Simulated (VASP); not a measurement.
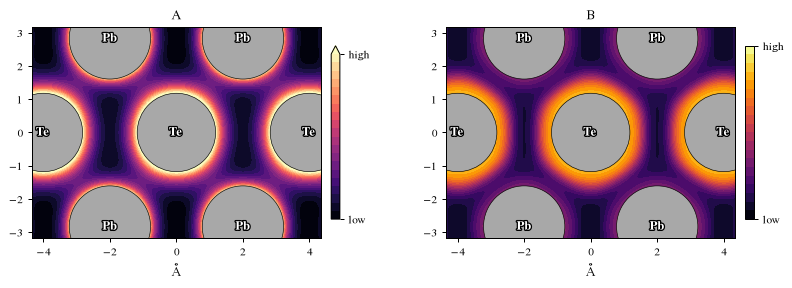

TePb: 2 fields on the (011) plane of the conventional cell, with unlabelled colour scales. Grey discs cover the atomic cores.

Space group Pm-3m; a cell that goes back to a database of computed crystals (as listed there, or changed since), not necessarily the ambient phase.

These are results of VASP 6.6.1, Kohn-Sham DFT of a periodic cell, PBE with D3(BJ), VASP PAW PBE potentials, recommended, not measurements.

Question: Which field does each panel show? The fields are: electron localisation function and valence pseudo-density.

Answer: Panel A: valence pseudo-density. Panel B: electron localisation function. From the grid: Te–Pb (3.47 Å): ρ is about 0.14 e/Å³ halfway; the ELF is about 0.30 at the midpoint.

Time and hardware: the PBE+D3(BJ) single point behind this (2 atoms in its input) took 47 s of wall time on one MPI rank of Intel Xeon Platinum 8488C (Sapphire Rapids). The host was shared with other jobs, which can slow a run.
